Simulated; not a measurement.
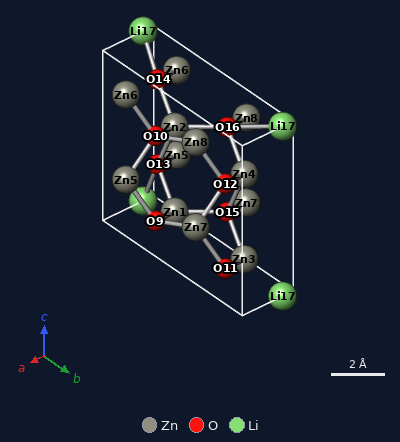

The structure of the first run (ball-and-stick view of the cell of the calculation, seen slightly off an axis; atoms are numbered from 1 in the order of the input).

## LiZn8O8: a changed input and its effect

System: LiZn8O8 (defect cell, 17 atoms in the cell).
Method of the first run: DFT, PBE, plane waves, PAW, spin-polarised.

The structure derives from a Materials Project entry. Text and figures count atoms from 1; the logs count them from 0 in places.

## Input file, the first run
```yaml
crystal:
  lattice:
    - [0.0, 0.0, 5.2932331742]
    - [6.5587815588, -1.0e-10, 0.0]
    - [-3.2793907794, 5.6800714478, 0.0]
  atoms:
    - { symbol: Zn, position: [0.5006044116, 0.3333333333, 0.1666666667], spin: 0.1 }
    - { symbol: Zn, position: [0.5006044116, 0.3333333333, 0.6666666667] }
    - { symbol: Zn, position: [0.5006044116, 0.8333333333, 0.1666666667], spin: 0.1 }
    - { symbol: Zn, position: [0.5006044116, 0.8333333333, 0.6666666667], spin: 0.1 }
    - { symbol: Zn, position: [0.0006044116, 0.1666666667, 0.3333333333], spin: 0.1 }
    - { symbol: Zn, position: [0.0006044116, 0.1666666667, 0.8333333333], spin: 0.1 }
    - { symbol: Zn, position: [0.0006044116, 0.6666666667, 0.3333333333] }
    - { symbol: Zn, position: [0.0006044116, 0.6666666667, 0.8333333333], spin: 0.1 }
    - { symbol: O, position: [0.8797055884, 0.3333333333, 0.1666666667] }
    - { symbol: O, position: [0.8797055884, 0.3333333333, 0.6666666667] }
    - { symbol: O, position: [0.8797055884, 0.8333333333, 0.1666666667] }
    - { symbol: O, position: [0.8797055884, 0.8333333333, 0.6666666667] }
    - { symbol: O, position: [0.3797055884, 0.1666666667, 0.3333333333], spin: 0.1 }
    - { symbol: O, position: [0.3797055884, 0.1666666667, 0.8333333333], spin: 0.1 }
    - { symbol: O, position: [0.3797055884, 0.6666666667, 0.3333333333] }
    - { symbol: O, position: [0.3797055884, 0.6666666667, 0.8333333333], spin: 0.1 }
    - { symbol: Li, position: [0.2083333333, 0.0, 0.0], spin: 0.1 }
  host:
    lattice:
      - [3.2793907794, 0.0, 0.0]
      - [-1.6396953897, 2.8400357239, 0.0]
      - [0.0, 0.0, 5.2932331742]
    atoms:
      - { symbol: Zn, position: [0.6666666667, 0.3333333333, 0.5006044116] }
      - { symbol: Zn, position: [0.3333333333, 0.6666666667, 0.0006044116] }
      - { symbol: O, position: [0.6666666667, 0.3333333333, 0.8797055884] }
      - { symbol: O, position: [0.3333333333, 0.6666666667, 0.3797055884] }
basis:
  ecutwfc: 420
  xc_grid: 2
kpoints:
  mp_grid: { grid: [4, 4, 4], shift: [0.0, 0.0, 0.0] }
hamiltonian:
  xc: pbe
scf:
  occupations: { method: tetrahedron }
output:
  forces: true
  eigenvalues: true
magnetization:
  spin_polarized: true
relax:
  adjacent_minimum: "off"
  f_tol: 0.025
  max_steps: 45
```

Launched with:
```bash
dft run input.yaml --threads 4 --pin off --max-ram 8192MiB --backend cpu --events-out ev --progress --plain --runs-dir out
```

Hardware: 4 threads of Intel Xeon (Granite Rapids), 64 GiB of memory available, shared host.

## Output, shortened to warnings, some set-up lines, iterations and results (the first run)
```
Warning: relax: with tetrahedron occupations the Hellmann–Feynman forces and the energy need not agree along the walk (scf.occupations.method in the input reference, under Limitations); prefer a smearing scheme for the relaxation and re-run the relaxed geometry with tetrahedron occupations for the final energies/DOS
WARN: the starting moments were not kept: the SCF closed with an absolute magnetisation of 6.1e-5 μB, where they sum to 1 μB in size (10 sites). That is at most 0.1 of that sum. Measured as dr2_m measures the in/out step, that magnetisation stands 4.4e-10 eV from none, at or under the dr2_threshold of 1.6e-5 eV: it is no larger than a step whose dr2_m would equal this threshold. The system may …
Basis set: ecut = 420 eV, 3809 PW (Γ), exchange–correlation on 72×90×90 points (8 copies of the dense FFT grid, shifted against one another)
Symmetry: 6 space group operations
k-points: 13 of 64 (time reversal used)
Initial density: superposition of atomic densities (chi_scale 0.1, normalization cell, long waves kept (reshape's long-wave potential 0.08 eV rms))
[...]
SCF iter   1: F=—  HF=-31302.775573 eV  |F-HF|=—  |Δ(HF+E_count)|=         —  Δρ=5.73e-2 (↑4.55e-2 ↓5.73e-2)  dr2=1.26e1  dr2_m=1.56e-1  M=0.038 μB ∫|m|=0.088 μB  β_m=0.30  …
SCF iter   2: F=—  HF=-31299.985867 eV  |F-HF|=—  |Δ(HF+E_count)|=    2.79e0  Δρ=3.26e-2 (↑2.44e-2 ↓3.26e-2)  dr2=4.93e0  dr2_m=7.85e-2  M=0.028 μB ∫|m|=0.069 μB  β_m=0.30  …
SCF iter   3: F=—  HF=-31298.687957 eV  |F-HF|=—  |Δ(HF+E_count)|=    1.30e0  Δρ=1.06e-2 (↑7.38e-3 ↓1.06e-2)  dr2=1.10e0  dr2_m=3.99e-2  M=0.020 μB ∫|m|=0.054 μB  β_m=0.30  …
SCF iter   4: F=—  HF=-31298.381117 eV  |F-HF|=—  |Δ(HF+E_count)|=   3.07e-1  Δρ=7.85e-3 (↑7.85e-3 ↓4.74e-3)  dr2=1.57e-1  dr2_m=2.03e-2  M=0.014 μB ∫|m|=0.043 μB  β_m=0.30  …
SCF iter   5: F=—  HF=-31298.364565 eV  |F-HF|=—  |Δ(HF+E_count)|=   1.66e-2  Δρ=7.13e-3 (↑7.13e-3 ↓4.49e-3)  dr2=1.32e-1  dr2_m=1.04e-2  M=0.010 μB ∫|m|=0.034 μB  β_m=0.30  …
[... 61 lines ...]
SCF iter   2: F=—  HF=-31299.202889 eV  |F-HF|=—  |Δ(HF+E_count)|=   4.91e-8  Δρ=5.43e-6 (↑5.43e-6 ↓5.38e-6)  dr2=4.23e-7  dr2_m=1.32e-9  M=-0.000 μB ∫|m|=0.000 μB  β_m=0.53  …
SCF iter   3: F=—  HF=-31299.202889 eV  |F-HF|=—  |Δ(HF+E_count)|=   2.58e-7  Δρ=3.00e-6 (↑2.99e-6 ↓3.00e-6)  dr2=2.02e-7  dr2_m=1.03e-10  M=-0.000 μB ∫|m|=0.000 μB  β_m=0.66 …
SCF iter   4: F=-31299.202888 eV  HF=-31299.202888 eV  |F-HF|=3.09e-8  |Δ(HF+E_count)|=   9.58e-7  Δρ=1.74e-6 (↑1.74e-6 ↓1.71e-6)  dr2=3.90e-8  dr2_m=7.62e-11  M=0.000 μB …
SCF 7 converged in 4 iterations: F = -31299.202888 eV  dr2 = 3.90e-8
relax step   7: F+E_penalty+E_count = -31299.20288793 eV  Δ(F+E_penalty+E_count) = +1.087e-6 eV  max|allowed force component| = 1.365e-2 eV/Å  Δτ_max = 0.0000 Å  (4 SCF …
SCF converged after 4 iterations
Stability not checked: this state was not tested for a lower state beside it, because cold or Methfessel-Paxton smearing, or corrected tetrahedra, fill the levels in a way that the test cannot read (fill_not_monotonic; see scf.lower_state_search)
Magnetization: 0.0000 μB (73.5000 up, 73.5000 down)
Absolute magnetization: 0.0000 μB (∫|ρ↑−ρ↓|, with the PAW one-centre terms)
Spin contamination: 0.0000 ħ² per cell (⟨S²⟩ above its minimum at these occupations)
Per-site moments (μB) at R_I (Å): [(2.330998955950389e-9, 0.8061605455737627), (2.893774012988913e-9, 0.8243599591034797), (2.3309990837987368e-9, 0.8061605455737624), (2.3309990292434233e-9, 0.8061605455737627), (-5.713382181336849e-9, 0.7996853038475975), (-5.713382160395301e-9, …
Free energy (F): -31299.202888 eV
Harris-Foulkes:  -31299.202888 eV  (|F-HF|=3.09e-8)
Internal energy: -31299.202696 eV  (E = F + TS)
E sigma→0 (E₀):  -31299.202888 eV
Entropy (-TS):   -0.000192 eV (-0.011 meV/atom)
Fermi energy:    9.931530 eV
--- Per-component energies (eV) ---
  E_band       = 177.860120
  E_kinetic    = 2471.731361
  E_local      = -16085.948941  (includes V_loc(G=0)·N_el)
  E_nonlocal   = 5302.100320
  E_hartree    = 6594.501745
  E_xc         = -1693.430552
  E_vxc        = -1176.979041  (∫ρ·V_xc dr)
  E_paw        = -15937.596026  (= ΣΔE_a)
  E_vpaw       = -3522.067532  (= ΣTr[D̂ρ^β])
  E_aug_tail   = 0.016515  (compensation charges beyond the density's cutoff)
  E_ewald      = -11950.577119
  E_smearing   = -0.000192  (= −TS)
  E_closure    = 0.000000  (closes the sum)
  Σ components = -31299.202888   (vs F -31299.202888, Δ=0.00e0)
--- Forces (eV/Å), atoms counted from 1 ---
  atom   1  Zn     0.00426213     0.00246074     0.00359714
  atom   2  Zn     0.00000000     0.00000000    -0.00107701
  atom   3  Zn    -0.00426213     0.00246074     0.00359714
  atom   4  Zn    -0.00000000    -0.00492148     0.00359714
  atom   5  Zn    -0.00000000    -0.01125039    -0.00110687
  atom   6  Zn    -0.00974312     0.00562519    -0.00110687
  atom   7  Zn    -0.00000000     0.00000000     0.00788238
  atom   8  Zn     0.00974312     0.00562519    -0.00110687
[...]
```

For the second run the input was changed thus:
```diff
-  occupations: { method: tetrahedron }
+  occupations: { method: gaussian, width: 0.01 }
+  stress: false
+  populations: true
+  charged_corrections:
+    defect_position: [0.20833333, 0.0, 0.0]
+    epsilon: [[10.5528, 0.0, 0.0], [0.0, 10.5528, 0.0], [0.0, 0.0, 11.5878]]
+  write_density: true
+  write_potential: true
+  elf: true
+  volumetric_format: npy
```

What does this change do to the results?

The total energy of the second run is 0.43 meV per atom higher, which measures the change of settings and not a stability. The net moment of the cell goes from 0.00 to −0.05 μB. The SCF takes 66 iterations over all geometry steps against 57. On the same kind of shared host the second run took about 1.9 times as long.

## Output, shortened to warnings, some set-up lines, iterations and results (the second run)
```
WARN: the starting moments were not kept: the SCF closed with an absolute magnetisation of 7.8e-4 μB, where they sum to 1 μB in size (10 sites). That is at most 0.1 of that sum. Measured as dr2_m measures the in/out step, that magnetisation stands 3.9e-8 eV from none, at or under the dr2_threshold of 1.6e-5 eV: it is no larger than a step whose dr2_m would equal this threshold. The system may …
Basis set: ecut = 420 eV, 3809 PW (Γ), exchange–correlation on 72×90×90 points (8 copies of the dense FFT grid, shifted against one another)
Symmetry: 6 space group operations
k-points: 13 of 64 (time reversal used)
Initial density: superposition of atomic densities (chi_scale 0.1, normalization cell, long waves kept (reshape's long-wave potential 0.08 eV rms))
[...]
SCF iter   1: F=—  HF=-31302.768291 eV  |F-HF|=—  |Δ(HF+E_count)|=         —  Δρ=5.74e-2 (↑4.55e-2 ↓5.74e-2)  dr2=1.26e1  dr2_m=1.55e-1  M=0.062 μB ∫|m|=0.098 μB  β_m=0.30  …
SCF iter   2: F=—  HF=-31299.717473 eV  |F-HF|=—  |Δ(HF+E_count)|=    3.05e0  Δρ=3.10e-2 (↑2.29e-2 ↓3.10e-2)  dr2=4.17e0  dr2_m=7.84e-2  M=0.042 μB ∫|m|=0.074 μB  β_m=0.30  …
SCF iter   3: F=—  HF=-31298.514642 eV  |F-HF|=—  |Δ(HF+E_count)|=    1.20e0  Δρ=9.88e-3 (↑6.76e-3 ↓9.88e-3)  dr2=6.15e-1  dr2_m=4.00e-2  M=0.031 μB ∫|m|=0.058 μB  β_m=0.30  …
SCF iter   4: F=—  HF=-31298.269179 eV  |F-HF|=—  |Δ(HF+E_count)|=   2.45e-1  Δρ=5.61e-3 (↑5.61e-3 ↓3.44e-3)  dr2=4.60e-2  dr2_m=2.03e-2  M=0.030 μB ∫|m|=0.047 μB  β_m=0.30  …
SCF iter   5: F=—  HF=-31298.296581 eV  |F-HF|=—  |Δ(HF+E_count)|=   2.74e-2  Δρ=4.82e-3 (↑4.82e-3 ↓2.56e-3)  dr2=3.39e-2  dr2_m=1.04e-2  M=0.027 μB ∫|m|=0.040 μB  β_m=0.30  …
[... 70 lines ...]
SCF iter   5: F=—  HF=-31299.195513 eV  |F-HF|=—  |Δ(HF+E_count)|=   5.68e-7  Δρ=1.17e-5 (↑1.11e-5 ↓1.17e-5)  dr2=1.17e-6  dr2_m=1.74e-9  M=-0.051 μB ∫|m|=0.053 μB  β_m=0.70  …
SCF iter   6: F=—  HF=-31299.195513 eV  |F-HF|=—  |Δ(HF+E_count)|=   2.22e-7  Δρ=3.52e-6 (↑3.52e-6 ↓3.35e-6)  dr2=1.30e-7  dr2_m=2.60e-10  M=-0.050 μB ∫|m|=0.053 μB  β_m=0.74 …
SCF iter   7: F=-31299.195513 eV  HF=-31299.195513 eV  |F-HF|=6.86e-9  |Δ(HF+E_count)|=   5.87e-9  Δρ=1.50e-6 (↑1.50e-6 ↓1.49e-6)  dr2=1.63e-8  dr2_m=1.23e-10  M=-0.050 μB …
SCF 7 converged in 7 iterations: F = -31299.195513 eV  dr2 = 1.63e-8
relax step   7: F+E_penalty+E_count = -31299.19551281 eV  Δ(F+E_penalty+E_count) = -3.902e-4 eV  max|allowed force component| = 3.156e-3 eV/Å  Δτ_max = 0.0128 Å  (7 SCF …
SCF converged after 7 iterations
Magnetization: -0.0504 μB (73.4748 up, 73.5252 down)
Absolute magnetization: 0.0520 μB (∫|ρ↑−ρ↓|, with the PAW one-centre terms)
Spin contamination: 0.0000 ħ² per cell (⟨S²⟩ above its minimum at these occupations)
Per-site moments (μB) at R_I (Å): [(-0.0003268597929001357, 0.8060154936630793), (-0.0007296290294836283, 0.8240317975107457), (-0.0003268597929002868, 0.8060154936630793), (-0.0003268597929002056, 0.8060154936630791), (-0.00039838246328302053, 0.8001350917003788), (-0.0003983824632830065, …
Free energy (F): -31299.195513 eV
Harris-Foulkes:  -31299.195513 eV  (|F-HF|=6.86e-9)
Internal energy: -31299.194955 eV  (E = F + TS)
E sigma→0 (E₀):  -31299.195234 eV
Entropy (-TS):   -0.000558 eV (-0.033 meV/atom)
Fermi energy:    10.098242 eV
--- Per-component energies (eV) ---
  E_band       = 177.893945
  E_kinetic    = 2471.697309
  E_local      = -16084.745122  (includes V_loc(G=0)·N_el)
  E_nonlocal   = 5302.107439
  E_hartree    = 6593.935676
  E_xc         = -1693.407732
  E_vxc        = -1176.949323  (∫ρ·V_xc dr)
  E_paw        = -15937.615488  (= ΣΔE_a)
  E_vpaw       = -3522.103506  (= ΣTr[D̂ρ^β])
  E_aug_tail   = 0.016516  (compensation charges beyond the density's cutoff)
  E_ewald      = -11951.183554
  E_smearing   = -0.000558  (= −TS)
  E_closure    = -0.000000  (closes the sum)
  Σ components = -31299.195513   (vs F -31299.195513, Δ=0.00e0)
--- Forces (eV/Å), atoms counted from 1 ---
  atom   1  Zn    -0.00139414    -0.00080491    -0.00054304
  atom   2  Zn     0.00000000     0.00000000    -0.00051863
  atom   3  Zn     0.00139414    -0.00080491    -0.00054304
  atom   4  Zn     0.00000000     0.00160982    -0.00054304
  atom   5  Zn    -0.00000000    -0.00058282    -0.00013029
  atom   6  Zn    -0.00050473     0.00029141    -0.00013029
  atom   7  Zn    -0.00000000    -0.00000000    -0.00155407
  atom   8  Zn     0.00050473     0.00029141    -0.00013029
  atom   9  O      0.00127508     0.00073617     0.00011586
  atom  10  O      0.00000000     0.00000000     0.00275852
  atom  11  O     -0.00127508     0.00073617     0.00011586
  atom  12  O     -0.00000000    -0.00147233     0.00011586
[...]
```

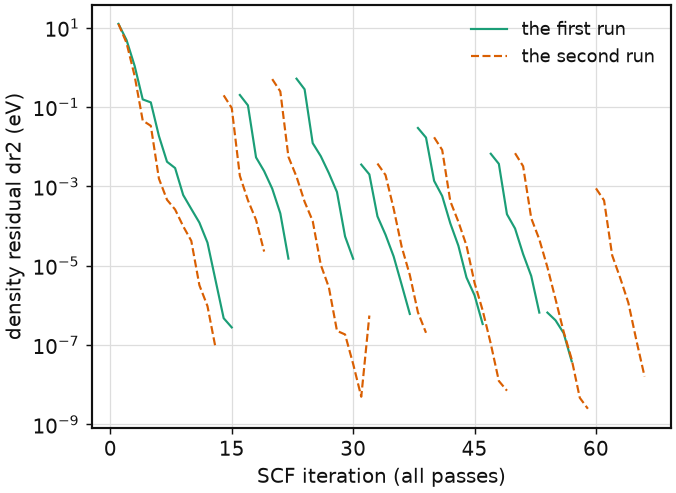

Convergence of the two runs: density residual dr2 against the SCF iteration. A break in a curve parts two SCF passes. The first run takes 57 iterations in all, and the second run takes 66.

## The two runs side by side

| quantity | the first run | the second run |
| --- | --- | --- |
| outcome | converged | converged |
| free energy per atom (eV) | −1841.1296 | −1841.1291 |
| gap on the mesh (eV) | 0.00 | 0.00 |
| net moment of the cell (μB) | 0.00 | −0.05 |
| absolute moment of the cell (μB) | 0.00 | 0.05 |
| largest force (eV/Å) | 0.014 | 0.003 |
| SCF iterations | 57 | 66 |
| irreducible k-points | 13 | 13 |
| wall time (shared host) | 31 s | 61 s |

For both runs: Warnings: starting moments were lost or changed.
